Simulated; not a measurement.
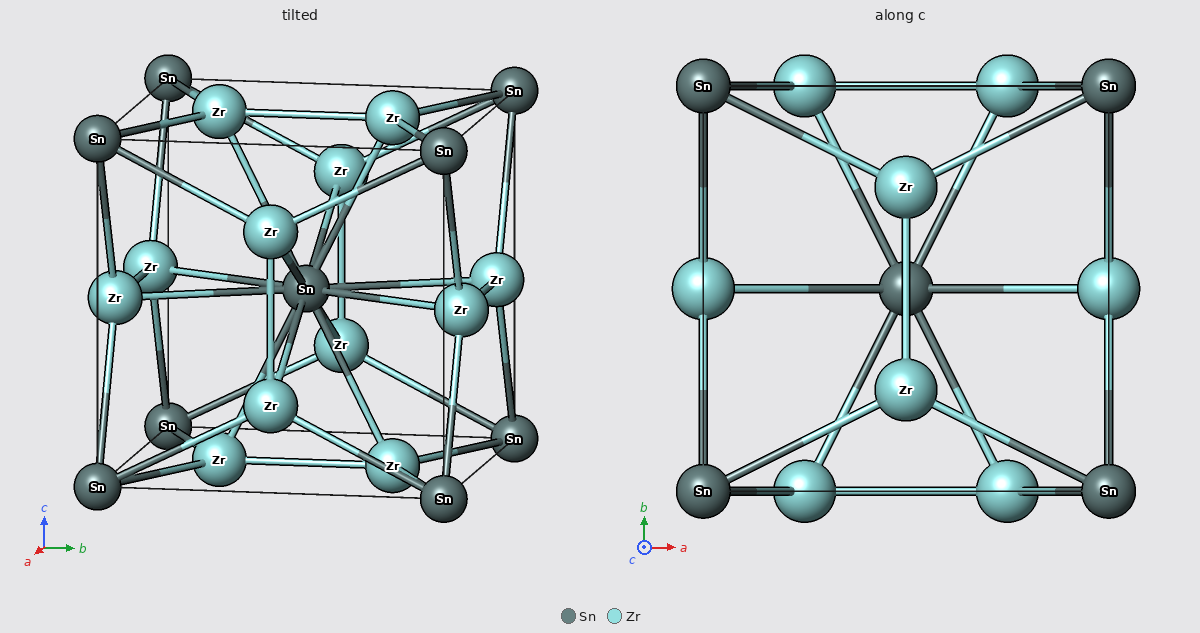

Structure drawing (ball-and-stick), viewed slightly off an axis and along the c axis. One conventional unit cell is framed, with atoms on its boundary repeated. Cell: a = 5.63 Å, b = 5.63 Å, c = 5.63 Å, α = 90.00°, β = 90.00°, γ = 90.00°.

The geometry is that of a structure as deposited in the Crystallography Open Database, without relaxation. The program was used for an electronic-structure calculation on it.

Explain the picture.

Answer. Formula: Zr₃Sn. Its lattice is primitive cubic, its space group Pm-3n (No. 223). The arrangement is known as Cr₃Si (A15) type. The cell comprises 2 formula units: 6 Zr, 2 Sn. Around each Sn lie twelve Zr at about 3.1 Å. Every Zr atom has four Sn and two Zr (about 3.1 Å to Sn, 2.8 Å to Zr) as neighbours. Some metal-metal contacts may not be counted. The bonds build a three-dimensional framework.

The calculation: unnamed code, DFT, PAW plane waves, PBE, spin-orbit, with a 420 eV plane-wave basis, k-grid 6×6×6, Fermi-Dirac smearing of 0.1 eV, no moments seeded, so the run stays non-magnetic, spinor wavefunctions.

Predict the gap.

Answer. No gap: in this calculation bands cross the Fermi level.

State the Bader charges by element.

Answer. Zr +0.49 e; Sn -1.48 e.

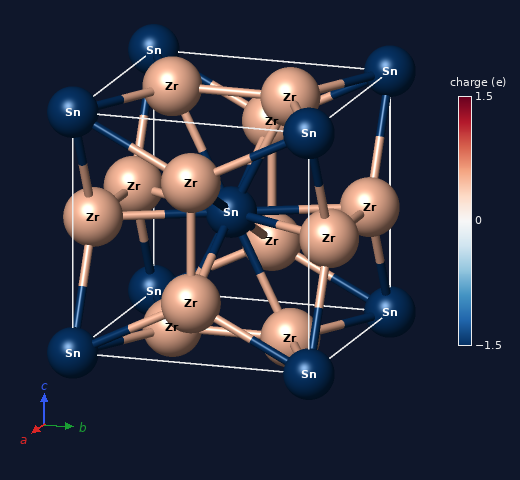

The atoms coloured by those charges. The run's cell of 8 atoms is drawn.

Is this an equilibrium geometry for the method given?

Answer. No. All forces vanish to within 0.01 eV/Å. The pressure is 0.7 GPa, so the cell would expand.

Time and hardware: the run behind this (8 atoms in its input) took 2.1 min (wall time) on 4 threads (processor not recorded). The program was a development build.
